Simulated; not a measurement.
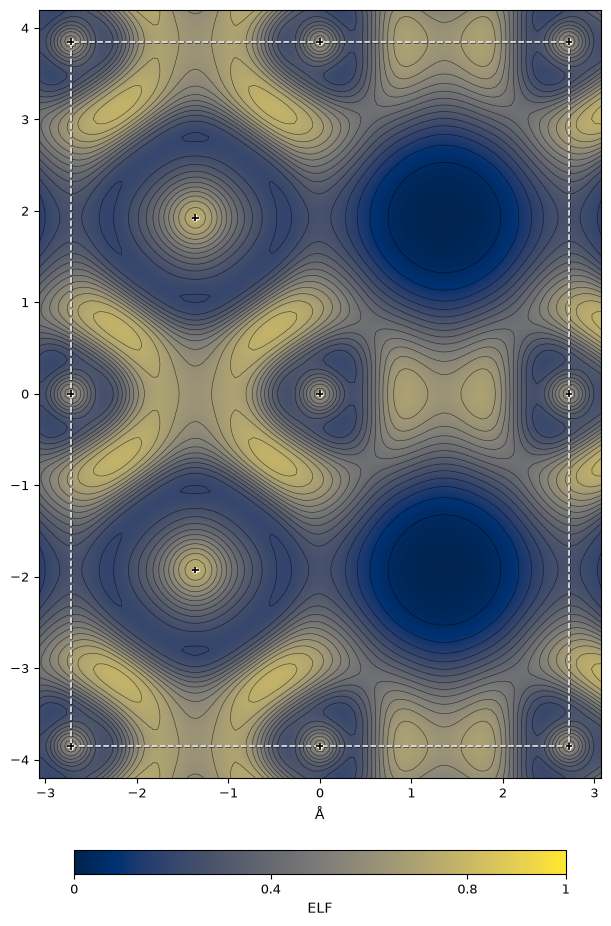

The electron localisation function on a plane through atoms (crosses mark nuclei in the plane).

Level of theory: DFT PBE, scalar-relativistic, plane waves, PAW.

Candidates:
A. Ga₁₅GeO₂₄ (cell with a defect), a = 7.64 Å, b = 7.76 Å, c = 8.52 Å, α = 72.52°, β = 75.43°, γ = 67.18°. The program warned that a starting moment wasn't kept; spin-polarised, but the moments vanished.
B. Mo (slab), a = 3.16 Å, b = 3.16 Å, c = 27.64 Å, α = 90.00°, β = 90.00°, γ = 90.00°. Not relaxed (largest force component 1.6 eV/Å); computed without spin polarisation.
C. Si₂Ni, a = 5.45 Å, b = 5.45 Å, c = 5.45 Å, α = 90.00°, β = 90.00°, γ = 90.00°. Space group Fm-3m; computed without spin polarisation.

**Which candidate gave the map?**

Candidate C: Si₂Ni on the (011) plane of the conventional cell, which holds Si and Ni. Si–Ni (2.36 Å): the ELF peaks at about 0.80 in the valence shell of Si, 0.9 Å from its nucleus, and is about 0.55 at the midpoint.

Time and hardware: 3 timed runs behind this (inputs of 3 to 40 atoms) took 9.9 s to 3 min of wall time each, on 1 to 8 threads of AMD EPYC (Zen 3) or Intel Xeon at 2.5 GHz (Skylake/Cascade Lake). The hosts were shared, and the program was a development build.
